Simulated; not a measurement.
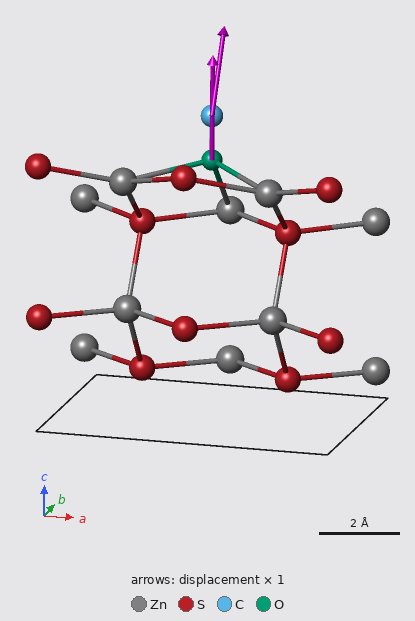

This is a constrained relaxation of a slab of composition Zn₈CS₈O (cut from the F-43m phase). The starting structure is drawn; purple arrows show the displacements, at their true length.

A ball-and-stick model of the cell of the calculation, outlined in the plane, without the vacuum (origin shifted), seen slightly off an axis.

Case: 1 CO a cell, inverted, over a hollow Zn-Zn-S site. The slab is the (1 1 0) face of ZnS with CO on it. 8 atoms are held fixed.

The calculation used an electronic-structure code, DFT PBE+D3(BJ), scalar-relativistic, plane waves, PAW. (plane-wave cutoff 420 eV; k-point mesh 2 × 3 × 1; occupations gaussian; smearing width 0.05 eV; no spin polarisation; dipole correction; atoms relaxed in a fixed cell; force threshold 0.04 eV/Å; at most 100 steps)

> What did the optimiser do to the structure, and how much energy did it gain?

The O atom moves most: 2.72 Å along the normal (+c). Largest moves by element: O 2.72 Å, C 2.33 Å, S 0.02 Å, Zn 0.01 Å. The cell doesn't change. Among the contacts that change: O–Zn 2.392 → 4.730 Å, O–Zn 2.399 → 3.888 Å, C–O 1.150 → 1.137 Å. After 31 accepted moves (39 points after the start) the energy has fallen by 2.567 eV per cell of the calculation. The largest force component goes from 2.5 to 0.028 eV/Å. The line search rejected the trial steps at points 14, 16, 22, 29, 33, 35, 37 of the run, counted from 0. 1 step only repeated the SCF at the same geometry. The forces were under the threshold at step 15, but the run went on from there. Cost: 11 min on 4 threads of Arm Neoverse V1 (shared host), peak memory 1.9 GiB.

Limits of the set-up: the periodic images lie only 5.4 Å apart, so the values are limited by the cell's size.
